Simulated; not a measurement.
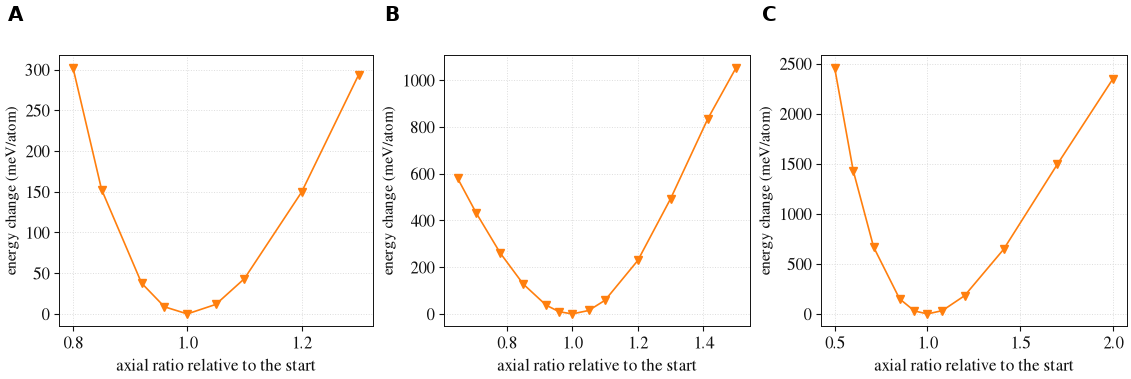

Each panel shows the energy change against relative axial ratio for one of these solids: BAs, F-43m (No. 216), 13.9 Å³/atom, path tetragonal; SrTiO₃, Pm-3m (No. 221), 12.2 Å³/atom, path trigonal; ZnO, P6_3mc (No. 186), 12.3 Å³/atom, path axial.

Method: deformation of a crystal at fixed volume, lengths along the axis scaled against those across it, fractional coordinates fixed, by plane-wave density functional theory with PAW datasets, free energies less that of the undisturbed cell, pressure positive in compression; scalar-relativistic. Level: PBE, no spin polarisation.

### Which panel belongs to which solid?

A is ZnO (energy change from 0 meV/atom to 302 meV/atom); B is BAs (energy change from 0 meV/atom to 1053 meV/atom); C is SrTiO₃ (energy change from 0 meV/atom to 2458 meV/atom).

For BAs, limits of the calculation: gap closes along the scan on a mesh chosen for the insulator.

For SrTiO₃, limits of the calculation: gap closes along the scan on a mesh chosen for the insulator; no spin polarisation, a magnetic state may lie lower.

For ZnO, limits of the calculation: gap closes along the scan on a mesh chosen for the insulator; the atomic fractions, and in a volume scan the shape, are frozen while scaling, which makes layered, chain and framework solids too stiff.

Cost: 33 of the runs behind this (PBE single point; inputs of 2 to 5 atoms) needed 1.2 to 9.2 s of wall time each (median 5.3 s), on one thread of various Intel Xeon processors. Launch command: `dft run input.yaml --threads 1 --pin off --max-ram 2560MiB --backend cpu --events-out ev --progress --plain --runs-dir out`. The hosts were shared, so the times are rough. The program was a development build.
